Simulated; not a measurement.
# Zr8O17: nudged elastic band (part 3 of 3)

Zr8O17 (defect cell, 25 atoms in the cell); DFT PBE, scalar-relativistic, plane waves, PAW, no spin polarisation; cutoff 420 eV, 2×2×2 k-mesh, Gaussian smearing of 0.02 eV. The structure derives from a Materials Project entry. It belongs to a series of runs on one base structure; here: climbing-image band for the jump of O by 2.61 A.

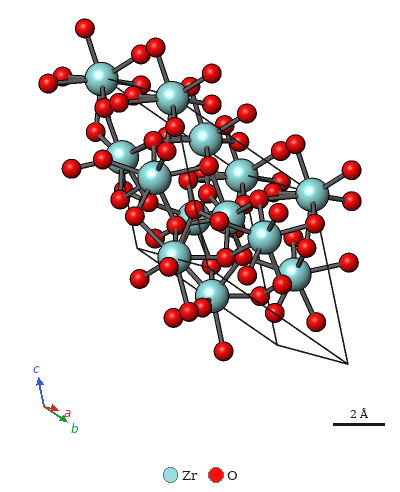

The structure as given in the input (ball-and-stick view of the cell of the calculation, seen slightly off an axis; bonded neighbours outside the cell are drawn too). An atom can appear more than once, as a periodic image.

Output, continued:
```
--- NEB band (7 images, 20 band iterations, 747 SCF iterations) ---
  forward barrier  = 1.995788 eV
  backward barrier = 1.995788 eV
  lagrangian_above_aufbau_ev (what the smearing adds, to first order; not taken off the barriers): saddle image +0.000000 eV, end points +0.000000 and +0.000000 eV
  climbing image's point = of an order that was not read
  energies are F+E_penalty+E_count in eV, relative to image 0
  image     s (Å)  Δ vs image 0  max|band force component| (eV/Å)
      0    0.0000      0.000000                                 —
      1    1.1159      0.317999                          1.610e-2
      2    2.2319      0.594234                          4.645e-2
  *   3    3.3455      1.995788                          3.758e-3
      4    4.4610      0.596549                          4.828e-2
      5    5.5780      0.318340                          1.682e-2
      6    6.6950     -0.000000                                 —
  climbing-image geometry (image 3):
  cell:  # Å, volume = 277.0458 Å³
    - [0.0, -7.2420009765, 0.0]
    - [7.2420009765, 0.0, 0.0]
    - [-3.6210004882, 3.6210004882, 5.282437799]
  atoms:
    - { symbol: Zr, position: [0.48604884742489735, 0.5049244784881934, -0.002800338851896355] }
    - { symbol: Zr, position: [0.9837653575844482, 0.516270034044793, -1.712670493129192e-5] }
    - { symbol: Zr, position: [0.4913504721791692, 0.008690459655581122, -2.8370690686790765e-5] }
    - { symbol: Zr, position: [0.9952081359608654, 0.014087152871809314, 0.002853107782454223] }
    - { symbol: Zr, position: [0.4935674341905292, 0.5006814570905872, 0.48885480099955597] }
    - { symbol: Zr, position: [-0.013724948135653087, 0.5136512277001327, 0.4997029156385103] }
    - { symbol: Zr, position: [0.4911161547784113, 0.008894043639338989, 0.49979050410745596] }
    - { symbol: Zr, position: [-0.0004059130730928451, 0.0067276320803756895, 0.511486140293432] }
    - { symbol: O, position: [0.42468561083010437, 0.6660036759346972, 0.31901707435737] }
    - { symbol: O, position: [0.9166620212911716, 0.6609222460398374, 0.30546084727726647] }
    - { symbol: O, position: [0.42630512896304174, 0.15632155777750975, 0.2985812342023253] }
    - { symbol: O, position: [0.8879236508179666, 0.14265726770560483, 0.29970742430767305] }
    - { symbol: O, position: [0.6393892475714971, 0.3873595032058087, 0.8013562396564694] }
    - { symbol: O, position: [0.1506233836324582, 0.39664079679826614, 0.8324343545597578] }
    - { symbol: O, position: [0.6573459215862472, 0.9007157073083839, 0.8163672759574517] }
    - { symbol: O, position: [0.140903944715626, 0.8858983717570017, 0.8019071084054683] }
    - { symbol: O, position: [0.8392947557104502, 0.5829087560731165, 0.6941983286725707] }
    - { symbol: O, position: [0.35739156587584947, 0.6120251759786464, 0.7004477234070481] }
    - { symbol: O, position: [0.8340000481463417, 0.07525816515598432, 0.6811176313781888] }
    - { symbol: O, position: [0.34385342609324704, 0.07332921042592172, 0.7011204605470058] }
    - { symbol: O, position: [0.1027666986472445, 0.3497054366444676, 0.16805439628704905] }
    - { symbol: O, position: [0.614143080887733, 0.3590636429160379, 0.19789733337317675] }
    - { symbol: O, position: [0.11266992035567058, 0.8605868343615324, 0.19844456646971015] }
    - { symbol: O, position: [0.5987858725121002, 0.8428851798580161, 0.18383643699359836] }
    - { symbol: O, position: [0.18511768830367403, 0.3150044796383532, 0.5002099315739745] }
```

The last band as extended XYZ (Å, eV, eV/Å):
```
25
Lattice="0.0000 -7.2420 0.0000 7.2420 0.0000 0.0000 -3.6210 3.6210 5.2824" Properties=species:S:1:pos:R:3:forces:R:3 image=0 energy=-43154.91260
Zr    3.6085   -3.7611   -0.1993   -0.0003  -0.0003  -0.0011
Zr    3.7575   -7.3153    0.1239   -0.0006   0.0008   0.0019
Zr    0.0808   -3.5714    0.0673    0.0010  -0.0033  -0.0016
Zr    0.0190   -7.2709   -0.0673    0.0007   0.0011  -0.0024
Zr    1.7888   -1.9868    2.7956   -0.0005  -0.0002   0.0019
Zr    2.1088    1.7524    2.4973    0.0014   0.0001   0.0020
Zr   -1.7160   -1.8416    2.4509   -0.0011  -0.0002   0.0013
Zr   -1.8991    1.6757    2.8586    0.0034   0.0025  -0.0053
O     3.4881   -1.2531    1.9601    0.0017   0.0004  -0.0008
O     3.8722   -5.3241    1.3775    0.0003   0.0003   0.0003
O     0.2056   -1.6956    1.4031   -0.0016   0.0001   0.0003
O    -0.5429   -4.2483    1.9873   -0.0020   0.0011   0.0010
O    -0.0814   -2.0233    4.0431   -0.0005   0.0000  -0.0010
O    -0.6581    1.8637    4.5769   -0.0006   0.0001   0.0001
O     2.9705   -1.7192    4.6727    0.0004   0.0001   0.0001
O     3.5778    1.6426    4.0694   -0.0007  -0.0010   0.0005
O     1.7207   -3.8685    3.8313    0.0006   0.0008   0.0004
O     1.3495    0.0313    3.3881    0.0009  -0.0004   0.0003
O    -2.5558   -3.4859    3.3694   -0.0003   0.0010   0.0007
O    -1.9160   -0.2358    3.8531    0.0011  -0.0002   0.0006
O     1.8242    0.5315    0.6919    0.0011  -0.0012  -0.0004
O     1.9105   -3.6619    1.2007   -0.0010   0.0003  -0.0001
O     5.5381    0.0125    1.2162   -0.0020  -0.0012  -0.0002
O     5.2554   -2.8603    0.6106    0.0009   0.0002   0.0016
O     0.0738    1.6696    1.9895   -0.0025  -0.0012  -0.0001
25
Lattice="0.0000 -7.2420 0.0000 7.2420 0.0000 0.0000 -3.6210 3.6210 5.2824" Properties=species:S:1:pos:R:3:forces:R:3 image=1 energy=-43154.59460
Zr    3.6086   -3.6914   -0.0916   -0.0089  -0.0644  -0.0354
Zr    3.7161   -7.2610    0.0437    0.0289  -0.0571   0.0380
Zr    0.0042   -3.5616   -0.0077    0.0066  -0.0095   0.0114
Zr    0.0443   -7.2724   -0.0260    0.0025  -0.0151  -0.0052
Zr    1.8157   -1.8744    2.7716    0.0004  -0.0665   0.0306
Zr    2.0074    1.8212    2.5271    0.0377  -0.0381  -0.0204
Zr   -1.7171   -1.8187    2.4869    0.0185  -0.0203  -0.0177
Zr   -1.9098    1.7308    2.8660    0.0026  -0.0403   0.0266
O     3.5423   -1.5671    1.8522   -0.0078   0.1044   0.0201
O     3.8001   -5.3523    1.4798    0.0453   0.0221  -0.0163
O     0.1631   -1.7476    1.4828    0.0355   0.0217  -0.0092
O    -0.3018   -4.5808    1.9330   -0.0539   0.0763   0.0230
O    -0.0590   -1.8750    4.1253    0.0085  -0.0602  -0.0101
O    -0.4344    1.8312    4.4874   -0.0562  -0.0147   0.0260
O     3.1777   -1.7868    4.6307   -0.0594   0.0008   0.0328
O     3.5646    1.7778    4.1146    0.0091  -0.0398  -0.0059
O     1.7409   -3.7316    3.7259    0.0219  -0.0449   0.0287
O     1.6792    0.0438    3.5712   -0.0489  -0.0036  -0.0402
O    -2.2139   -3.5215    3.5290   -0.0759  -0.0075  -0.0459
O    -1.9890   -0.1437    3.7527    0.0387  -0.0494   0.0364
O     1.8763    0.3099    0.8481    0.0039   0.0961  -0.0407
O     1.8673   -3.7118    1.0533    0.0217   0.0032   0.0287
O     5.4527   -0.1025    1.0662    0.0310   0.0119   0.0360
O     5.3401   -3.1237    0.7942   -0.0108   0.0987  -0.0619
O     0.0348    1.2355    1.9843    0.0089   0.0963  -0.0296
25
Lattice="0.0000 -7.2420 0.0000 7.2420 0.0000 0.0000 -3.6210 3.6210 5.2824" Properties=species:S:1:pos:R:3:forces:R:3 image=2 energy=-43154.31836
Zr    3.6599   -3.5558    0.0421   -0.0060  -0.0550   0.0469
Zr    3.6675   -7.1345   -0.0659   -0.0498  -0.0140  -0.0337
Zr    0.0114   -3.5659   -0.0481   -0.0293  -0.0527  -0.0308
Zr    0.0651   -7.2854    0.0146   -0.0146  -0.0478   0.0114
Zr    1.8389   -1.7533    2.6967    0.0092   0.0047   0.0815
Zr    1.9290    1.8526    2.6118    0.0274  -0.0734  -0.0186
Zr   -1.7320   -1.7861    2.5474    0.0267  -0.0662  -0.0409
Zr   -1.8901    1.8263    2.7935   -0.0290  -0.0558   0.0419
O     3.6043   -1.9331    1.7872   -0.0118  -0.0386   0.0610
O     3.7044   -5.4481    1.5475    0.0706   0.0400  -0.0333
O     0.0934   -1.8453    1.5272    0.0696   0.0810  -0.0223
O    -0.0629   -4.9022    1.8663    0.0319   0.1904   0.1696
O    -0.0437   -1.7073    4.1671    0.0610   0.0020  -0.0293
O    -0.2125    1.8461    4.4104   -0.0585  -0.0559   0.0286
O     3.4047   -1.8350    4.5248   -0.0920  -0.0444   0.1327
O     3.5789    1.8742    4.1479    0.0644  -0.0132  -0.0354
O     1.7051   -3.6127    3.6318    0.0231  -0.0628  -0.0271
O     1.8946    0.0545    3.7001    0.0387   0.0413   0.0156
O    -1.9203   -3.5367    3.6792    0.0367   0.0062   0.0556
O    -2.0755   -0.0365    3.6394   -0.0078  -0.0586  -0.0359
O     1.9125   -0.0139    0.9908    0.0288   0.0653   0.0755
O     1.8540   -3.7346    0.9664    0.0265  -0.0529  -0.0635
O     5.4004   -0.1854    0.9478   -0.0124  -0.0880  -0.0694
O     5.4314   -3.4798    1.0084    0.0454   0.0916   0.0345
O     0.0222    0.8947    2.0986   -0.2492   0.2566  -0.3148
25
Lattice="0.0000 -7.2420 0.0000 7.2420 0.0000 0.0000 -3.6210 3.6210 5.2824" Properties=species:S:1:pos:R:3:forces:R:3 image=3 energy=-43152.91681
Zr    3.6668   -3.5301   -0.0148    0.0002  -0.0024   0.0001
Zr    3.7389   -7.1245   -0.0001   -0.0004  -0.0021  -0.0007
Zr    0.0630   -3.5585   -0.0001    0.0009  -0.0003   0.0000
Zr    0.0917   -7.1970    0.0151   -0.0012  -0.0010  -0.0002
Zr    1.8558   -1.8043    2.5823    0.0004  -0.0022   0.0017
Zr    1.9104    1.9088    2.6397    0.0015  -0.0004  -0.0032
Zr   -1.7453   -1.7469    2.6401   -0.0006  -0.0028  -0.0018
Zr   -1.8034    1.8550    2.7019    0.0000  -0.0015   0.0016
O     3.6680   -1.9204    1.6852   -0.0003   0.0017   0.0010
O     3.6803   -5.5324    1.6136    0.0001   0.0015  -0.0002
O     0.0509   -2.0061    1.5772    0.0006   0.0009  -0.0007
O    -0.0521   -5.3451    1.5832   -0.0005   0.0035  -0.0017
O    -0.0965   -1.7287    4.2331    0.0012   0.0015  -0.0005
O    -0.1418    1.9234    4.3973   -0.0024   0.0001   0.0010
O     3.5669   -1.8044    4.3124   -0.0016  -0.0006   0.0005
O     3.5120    1.8833    4.2360    0.0010   0.0004  -0.0004
O     1.7077   -3.5645    3.6671   -0.0006  -0.0005  -0.0006
O     1.8960   -0.0519    3.7001   -0.0003   0.0006  -0.0003
O    -1.9213   -3.5735    3.5980    0.0008   0.0015   0.0004
O    -2.0077    0.0486    3.7036   -0.0007  -0.0002  -0.0003
O     1.9240   -0.1357    0.8877   -0.0001   0.0029   0.0006
O     1.8838   -3.7310    1.0454    0.0002   0.0002  -0.0005
O     5.5138   -0.0974    1.0483    0.0013   0.0005  -0.0005
O     5.4385   -3.6707    0.9711   -0.0003   0.0023   0.0002
O     0.4700    0.4706    2.6423    0.0007  -0.0038   0.0043
25
Lattice="0.0000 -7.2420 0.0000 7.2420 0.0000 0.0000 -3.6210 3.6210 5.2824" Properties=species:S:1:pos:R:3:forces:R:3 image=4 energy=-43154.31605
Zr    3.5785   -3.5556   -0.0144   -0.0674  -0.0146  -0.0219
Zr    3.7296   -7.1953    0.0658   -0.0266  -0.0507   0.0416
Zr    0.0548   -3.6099    0.0482   -0.0377  -0.0279   0.0289
Zr    0.0657   -7.2033   -0.0425   -0.0476  -0.0060  -0.0441
Zr    1.8264   -1.8903    2.4899   -0.0543  -0.0214  -0.0577
Zr    1.8513    1.9289    2.6713   -0.0746   0.0226   0.0092
Zr   -1.7856   -1.7326    2.7342   -0.0679   0.0394   0.0513
Zr   -1.7543    1.8390    2.5850    0.0001   0.0010  -0.0747
O     3.7049   -1.9206    1.6034    0.0113   0.0412  -0.0547
O     3.6286   -5.5383    1.6510   -0.0531   0.0270   0.0279
O    -0.0357   -2.0756    1.6427   -0.0635  -0.0111   0.0390
O     0.0529   -5.3466    1.5821    0.0594   0.0396  -0.0149
O    -0.1855   -1.8419    4.3347   -0.0821  -0.0115   0.0687
O    -0.0097    1.9128    4.2914    0.0585   0.0351  -0.0706
O     3.7612   -1.8103    4.2736    0.0988   0.0498  -0.0369
O     3.5074    1.8537    4.3160   -0.0549   0.0236   0.0613
O     1.7952   -3.5371    3.7347    0.0345   0.0639   0.0372
O     2.3366   -0.0634    3.4178    0.1908   0.0398  -0.1711
O    -1.9333   -3.6380    3.4953   -0.0358  -0.0091  -0.0583
O    -1.8442    0.0940    3.7552    0.0755   0.0590   0.0175
O     1.8466   -0.2112    0.8721   -0.0565  -0.0621  -0.0320
O     1.8747   -3.6636    1.1340   -0.0182   0.0623   0.0402
O     5.5356   -0.0442    1.1150   -0.0046   0.0597   0.0305
O     5.4070   -3.8363    0.7590   -0.0478  -0.0934  -0.1284
O     0.8917    0.0222    3.1825    0.2635  -0.2562   0.3119
25
Lattice="0.0000 -7.2420 0.0000 7.2420 0.0000 0.0000 -3.6210 3.6210 5.2824" Properties=species:S:1:pos:R:3:forces:R:3 image=5 energy=-43154.59426
Zr    3.5906   -3.5768    0.0262   -0.0158   0.0024   0.0048
Zr    3.6022   -7.1470   -0.0437   -0.0574   0.0288  -0.0373
Zr    0.0595   -3.6167    0.0076   -0.0093   0.0064  -0.0114
Zr   -0.0703   -7.2544    0.0916   -0.0640  -0.0090   0.0352
Zr    1.7309   -1.9099    2.4166   -0.0399   0.0030  -0.0270
Zr    1.8213    2.0070    2.7554   -0.0384   0.0374   0.0203
Zr   -1.8186   -1.7171    2.7956   -0.0203   0.0186   0.0179
Zr   -1.8742    1.8157    2.5108   -0.0667   0.0002  -0.0304
O     3.7205   -2.2138    1.7534   -0.0074  -0.0757   0.0458
O     3.5106   -5.5009    1.5566   -0.0441   0.0221  -0.0292
O    -0.1435   -1.9890    1.5299   -0.0495   0.0385  -0.0362
O     0.0437   -5.5627    1.7112   -0.0024  -0.0486   0.0401
O    -0.1026   -1.7894    4.2164    0.0118   0.0308  -0.0359
O     0.3100    1.8762    4.4344    0.0956   0.0042   0.0405
O     4.1179   -1.9019    4.4879    0.0987  -0.0102   0.0619
O     3.5303    1.8674    4.2292    0.0036   0.0218  -0.0284
O     1.8897   -3.4421    3.8025    0.0217   0.0449   0.0165
O     2.6608   -0.3011    3.3492    0.0760  -0.0532  -0.0231
O    -1.5671   -3.6998    3.4303    0.1045  -0.0076  -0.0199
O    -1.7476    0.1631    3.7996    0.0216   0.0354   0.0092
O     1.8313   -0.4342    0.7951   -0.0152  -0.0565  -0.0261
O     1.7779   -3.6775    1.1679   -0.0396   0.0089   0.0062
O     5.3672   -0.0591    1.1572   -0.0606   0.0087   0.0101
O     5.4552   -4.0642    0.6518    0.0002  -0.0594  -0.0332
O     1.2348    0.0345    3.2981    0.0969   0.0082   0.0295
25
Lattice="0.0000 -7.2420 0.0000 7.2420 0.0000 0.0000 -3.6210 3.6210 5.2824" Properties=species:S:1:pos:R:3:forces:R:3 image=6 energy=-43154.91260
Zr    3.5921   -3.6020    0.0673    0.0011   0.0007   0.0024
Zr    3.5477   -7.1055   -0.1239    0.0008  -0.0006  -0.0019
Zr    0.0496   -3.5402   -0.0673   -0.0033   0.0010   0.0016
Zr   -0.1401   -7.2545    0.1993   -0.0003  -0.0003   0.0011
Zr    1.6757   -1.8991    2.4238    0.0025   0.0034   0.0053
Zr    1.7524    2.1088    2.7851    0.0001   0.0014  -0.0020
Zr   -1.8416   -1.7160    2.8315   -0.0002  -0.0011  -0.0013
Zr   -1.9868    1.7888    2.4869   -0.0002  -0.0005  -0.0019
O     3.7561   -2.5558    1.9130    0.0010  -0.0003  -0.0007
O     3.3735   -5.5213    1.4511    0.0008   0.0006  -0.0004
O    -0.2358   -1.9160    1.4293   -0.0002   0.0011  -0.0006
O     0.0313   -5.8925    1.8943   -0.0004   0.0009  -0.0003
O     0.0125   -1.7039    4.0663   -0.0012  -0.0020   0.0002
O     0.5315    1.8242    4.5905   -0.0012   0.0011   0.0004
O     4.3817   -1.9866    4.6718    0.0002   0.0009  -0.0016
O     3.5801    1.9105    4.0817    0.0003  -0.0010   0.0001
O     1.9179   -3.3698    3.9049    0.0003   0.0003  -0.0003
O     2.9937   -0.5429    3.2951    0.0011  -0.0020  -0.0010
O    -1.2531   -3.7539    3.3224    0.0004   0.0017   0.0008
O    -1.6956    0.2056    3.8793    0.0001  -0.0016  -0.0003
O     1.8637   -0.6581    0.7055    0.0001  -0.0006  -0.0001
O     1.6426   -3.6642    1.2131   -0.0010  -0.0007  -0.0005
O     5.2187   -0.0814    1.2393    0.0000  -0.0005   0.0010
O     5.5228   -4.2715    0.6097    0.0001   0.0004  -0.0001
O     1.6696    0.0738    3.2930   -0.0012  -0.0025   0.0001
```

Summary:

| quantity | value |
| --- | --- |
| outcome | converged |
| highest image above the start | 1.996 eV |
| highest image above the end | 1.996 eV |
| electrons treated | 198 |
| hardware | 4 threads of Intel Xeon @ 2.50GHz (Skylake/Cascade Lake), 32 GiB of memory available, shared host |
| wall time | 8.4 min (CPU time 27 min) |
| peak memory | 1.8 GiB |

The order of the saddle point was not checked.
